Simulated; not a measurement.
## Run report: Cu$_{3}$Au, geometry relaxation (part 2 of 2)

Continued. System: Cu$_{3}$Au (Pm-3m, 4 atoms in the cell). Method: DFT PBEsol, scalar-relativistic, plane waves, PAW, no spin polarisation; cutoff 420 eV, 12×12×12 k-mesh, Gaussian smearing of 0.1 eV. The structure derives from an entry of the Crystallography Open Database.

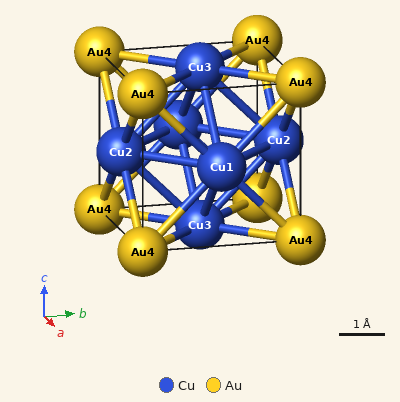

**Figure 1.** The geometry at step 3 of the log (ball-and-stick view of the cell of the calculation, seen slightly off an axis; atoms are numbered from 1 in the order of the input).

```
basis re-selected at this cell: Δ(F+E_penalty+E_count) = +6.934e-4 eV, ΔP = +0.015 GPa vs the last step (what re-selecting the basis moved, of the pressure what is left beyond the Pulay correction that the steps carried, after the strain that the cell walked since its last selection, with what the two solves' SCF thresholds leave and, on support functions, any second-order correction that the steps lacked; it is no measure of the basis error at this ecutwfc). This SCF's stress stands 3.41e-2 GPa from its target on what of the cell is left free (relax.cell.stress_tol is 5.00e-2 GPa) and its largest allowed force component is 1.13e-29 eV/Å (relax.f_tol is 5.00e-3 eV/Å): within both
SCF converged after 7 iterations
Free energy (F): -32773.595190 eV
Harris-Foulkes:  -32773.595190 eV  (|F-HF|=7.28e-12)
Internal energy: -32773.590380 eV  (E = F + TS)
E sigma→0 (E₀):  -32773.592785 eV
Entropy (-TS):   -0.004810 eV (-1.203 meV/atom)
Fermi energy:    18.582779 eV
--- Per-component energies (eV) ---
  E_band       = -1228.473029
  E_kinetic    = 1506.180660
  E_local      = -13862.246282  (includes V_loc(G=0)·N_el)
  E_nonlocal   = 1257.392101
  E_hartree    = 6106.676138
  E_xc         = -494.432912
  E_vxc        = -621.828628  (∫ρ·V_xc dr)
  E_paw        = -14449.568526  (= ΣΔE_a)
  E_vpaw       = -1721.325110  (= ΣTr[D̂ρ^β])
  E_aug_tail   = 0.002091  (compensation charges beyond the density's cutoff)
  E_ewald      = -12838.521734
  E_core_change = 0.928086  (= ΣΔE_core)
  E_smearing   = -0.004810  (= −TS)
  E_closure    = -0.000000  (closes the sum)
  Σ components = -32773.595190   (vs F -32773.595190, Δ=0.00e0)
--- Forces (eV/Å), atoms counted from 1 ---
  atom   1  Cu     0.00000000     0.00000000     0.00000000
  atom   2  Cu     0.00000000    -0.00000000     0.00000000
  atom   3  Cu     0.00000000     0.00000000     0.00000000
  atom   4  Au    -0.00000000    -0.00000000    -0.00000000
  max |Σ_I F_I| component: 4.21e-29 eV/Å
--- Stress (GPa, compression-positive) ---
        0.034123       0.000000       0.000000
        0.000000       0.034123       0.000000
        0.000000       0.000000       0.034123
  P = ⅓ Tr σ = 0.0341 GPa (0.341 kbar)
--- Band table (eV; the first three rows and the last of 84) ---
  k-point 0: bands = ["-93.6264", "-93.6169", "-93.6169", "-87.6209", "-51.1800", "-51.1800", "-51.1800", "-51.1507", "-51.1507", "-51.1507", "-51.1245", "-51.1245", "-51.1245", "-38.9973", "-38.9973", "-38.9973", "8.5696", "11.9181", "11.9181", "12.7893", "12.7893", "12.7893", "13.8126", "15.3393", "15.3393", "15.3393", "16.2530", "16.2530", "16.8665", "16.9220", "16.9220", "17.0200", "17.0200", "17.0200", "17.1823", "17.1823", "17.1823", "19.6861", "19.6861", "19.6861", "24.7094", "26.2720", "26.2720", "29.5868", "29.5868", "29.5868"]
  k-point 1: bands = ["-93.6262", "-93.6170", "-93.6169", "-87.6208", "-51.1794", "-51.1794", "-51.1791", "-51.1508", "-51.1508", "-51.1507", "-51.1255", "-51.1249", "-51.1249", "-38.9977", "-38.9973", "-38.9973", "8.6555", "11.9514", "11.9608", "12.8077", "12.8110", "12.8110", "13.8338", "15.3150", "15.3568", "15.3568", "16.2230", "16.2636", "16.8420", "16.8835", "16.8901", "16.8901", "16.9002", "17.0201", "17.0658", "17.0658", "17.1821", "19.1951", "19.9722", "19.9722", "24.9457", "26.2372", "26.6851", "29.4531", "29.5422", "29.5422"]
  k-point 2: bands = ["-93.6258", "-93.6174", "-93.6169", "-87.6208", "-51.1779", "-51.1779", "-51.1765", "-51.1512", "-51.1512", "-51.1507", "-51.1281", "-51.1260", "-51.1260", "-38.9986", "-38.9974", "-38.9974", "8.9094", "12.0454", "12.0756", "12.8597", "12.8741", "12.8741", "13.8934", "15.2469", "15.4059", "15.4059", "16.1327", "16.2947", "16.4787", "16.4787", "16.7532", "16.7722", "16.8566", "16.9219", "16.9219", "17.0202", "17.1816", "18.1316", "20.6573", "20.6573", "25.2317", "26.1377", "27.9263", "29.1389", "29.1561", "29.1561"]
  k-point 83: bands = ["-93.6200", "-93.6200", "-93.6200", "-87.6207", "-51.1916", "-51.1778", "-51.1778", "-51.1778", "-51.1318", "-51.1318", "-51.1318", "-51.1240", "-51.1240", "-39.0008", "-39.0008", "-39.0008", "11.8666", "11.8666", "11.8666", "13.0204", "14.0067", "14.0067", "15.2690", "15.2690", "15.2690", "15.5582", "15.5582", "15.5582", "16.8864", "16.8864", "16.8864", "16.9134", "16.9134", "16.9565", "16.9565", "16.9565", "17.2895", "17.3211", "17.3211", "17.3211", "21.1434", "22.8148", "22.8148", "22.8148", "36.7884", "36.7884"]
--- Relaxed structure (3 steps of the walk, 3 accepted, 1 SCFs on fresh bases) ---
  F+E_penalty+E_count = -32773.59518995 eV   max|allowed force component| = 1.131e-29 eV/Å   (the final SCF, on the basis selected at the relaxed cell)
  cell:  # Å, volume = 51.1801 Å³
    - [3.712788858098028, 1.6049416203226973e-35, -1.2839532962581572e-34]
    - [1.6049416203226973e-35, 3.712788858098028, 3.209883240645393e-35]
    - [-1.2839532962581572e-34, 3.209883240645393e-35, 3.712788858098028]
  atoms:
    - { symbol: Cu, position: [4.5058521426090975e-35, 0.5, 0.5] }
    - { symbol: Cu, position: [0.5, 2.1456438774399283e-36, 0.5] }
    - { symbol: Cu, position: [0.5, 0.5, 1.0728219387194531e-35] }
    - { symbol: Au, position: [-2.295838948857323e-34, -2.3602082651797285e-35, 2.145643877459201e-36] }
```

### Trajectory as extended XYZ (Å, eV, eV/Å), 4 frames, from step=1 to step=4
```
4
Lattice="3.7400 0.0000 0.0000 0.0000 3.7400 0.0000 0.0000 0.0000 3.7400" Properties=species:S:1:pos:R:3:forces:R:3 step=1 energy=-32773.58261 pressure_GPa=-3.51
Cu    0.0000    1.8700    1.8700    0.0000   0.0000   0.0000
Cu    1.8700    0.0000    1.8700    0.0000   0.0000   0.0000
Cu    1.8700    1.8700    0.0000    0.0000   0.0000   0.0000
Au    0.0000    0.0000    0.0000    0.0000   0.0000   0.0000
4
Lattice="3.7159 0.0000 0.0000 0.0000 3.7159 0.0000 0.0000 0.0000 3.7159" Properties=species:S:1:pos:R:3:forces:R:3 step=2 energy=-32773.59566 pressure_GPa=-0.40
Cu    0.0000    1.8579    1.8579    0.0000   0.0000   0.0000
Cu    1.8579    0.0000    1.8579    0.0000   0.0000   0.0000
Cu    1.8579    1.8579    0.0000    0.0000   0.0000   0.0000
Au    0.0000    0.0000    0.0000    0.0000   0.0000   0.0000
4
Lattice="3.7128 0.0000 0.0000 0.0000 3.7128 0.0000 0.0000 0.0000 3.7128" Properties=species:S:1:pos:R:3:forces:R:3 step=3 energy=-32773.59588 pressure_GPa=0.02
Cu    0.0000    1.8564    1.8564    0.0000   0.0000   0.0000
Cu    1.8564    0.0000    1.8564    0.0000   0.0000   0.0000
Cu    1.8564    1.8564    0.0000    0.0000   0.0000   0.0000
Au    0.0000    0.0000    0.0000    0.0000   0.0000   0.0000
4
Lattice="3.7128 0.0000 0.0000 0.0000 3.7128 0.0000 0.0000 0.0000 3.7128" Properties=species:S:1:pos:R:3:forces:R:3 step=4 energy=-32773.59519 pressure_GPa=0.03
Cu    0.0000    1.8564    1.8564    0.0000   0.0000   0.0000
Cu    1.8564    0.0000    1.8564    0.0000   0.0000   0.0000
Cu    1.8564    1.8564    0.0000    0.0000   0.0000   0.0000
Au    0.0000    0.0000    0.0000    0.0000   0.0000   0.0000
```

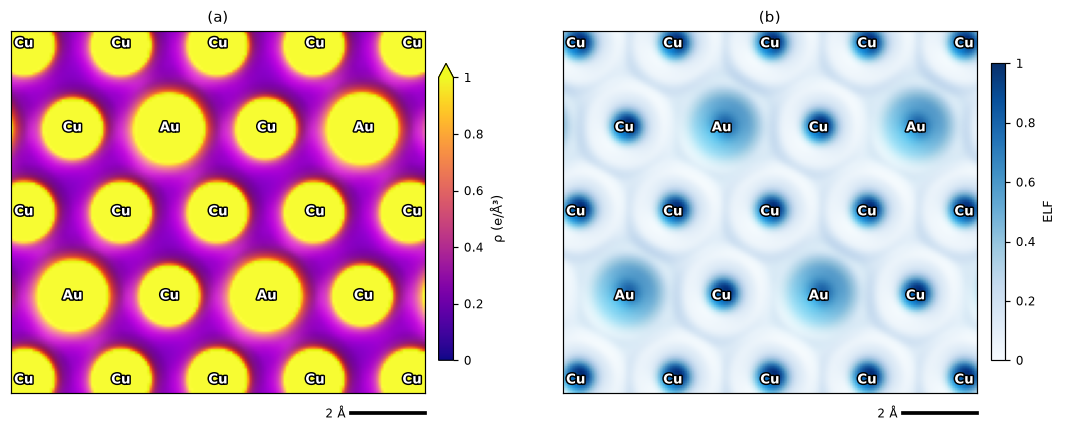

**Figure 2.** (a) valence pseudo-density; (b) ELF on the (111) plane of the conventional cell. Cu–Cu (2.63 Å): ρ at the midpoint is about 0.24 e/Å³; the ELF is about 0.20 at the midpoint (no localised pair between them). Cu–Au (2.63 Å): ρ is about 0.36 e/Å³ halfway; the ELF is about 0.25 at the midpoint (no shared electron pair). Away from the nuclei the density in this plane falls to 0.19 e/Å³ at its lowest. The strong features right at Cu and Au lie inside the PAW spheres (semicore, d or f shells) and say nothing about bonding. Core electrons are frozen (PAW), so the fields are smoothed inside the atomic spheres.

This output came from the following input.

### The input
```yaml
crystal:
  lattice:
    - [3.74, 0.0, 0.0]
    - [0.0, 3.74, 0.0]
    - [0.0, 0.0, 3.74]
  atoms:
    - { symbol: Cu, position: [0.0, 0.5, 0.5] }
    - { symbol: Cu, position: [0.5, 0.0, 0.5] }
    - { symbol: Cu, position: [0.5, 0.5, 0.0] }
    - { symbol: Au, position: [0.0, 0.0, 0.0] }
basis:
  ecutwfc: 420
kpoints:
  mp_grid: { grid: [12, 12, 12] }
hamiltonian:
  xc: pbesol
scf:
  occupations: { method: gaussian, width: 0.1 }
output:
  forces: true
  stress: true
  eigenvalues: true
  write_density: true
  write_potential: true
  elf: true
  volumetric_format: npy
relax:
  adjacent_minimum: "off"
  f_tol: 0.005
  max_steps: 80
  cell: { stress_tol: 0.05 }
```

Launched with:
```bash
dft run input.yaml --threads 2 --pin off --max-ram 5120MiB --backend cpu --events-out ev --progress --plain --runs-dir out
```

### Results in brief

| quantity | value |
| --- | --- |
| outcome | converged |
| space group (tolerance 0.01 Å) | Pm-3m (221) |
| electrons treated | 76 |
| free energy | −32773.5952 eV |
| Fermi energy | 18.583 eV |
| gap on the k-point mesh | none (metallic) |
| pressure | 0.03 GPa |
| final volume | 51.18 Å³ |
| largest force (length of the vector) at the end | under 0.001 eV/Å |
| final cell | a = 3.713 Å, b = 3.713 Å, c = 3.713 Å, α = 90.00°, β = 90.00°, γ = 90.00° |
| hardware | 2 threads of Intel Xeon (Granite Rapids), 32 GiB of memory available, shared host |
| wall time | 19 s (CPU time 36 s) |
| peak memory | 0.52 GiB |

### Notes

Spin–orbit coupling is left out, which matters for Au.
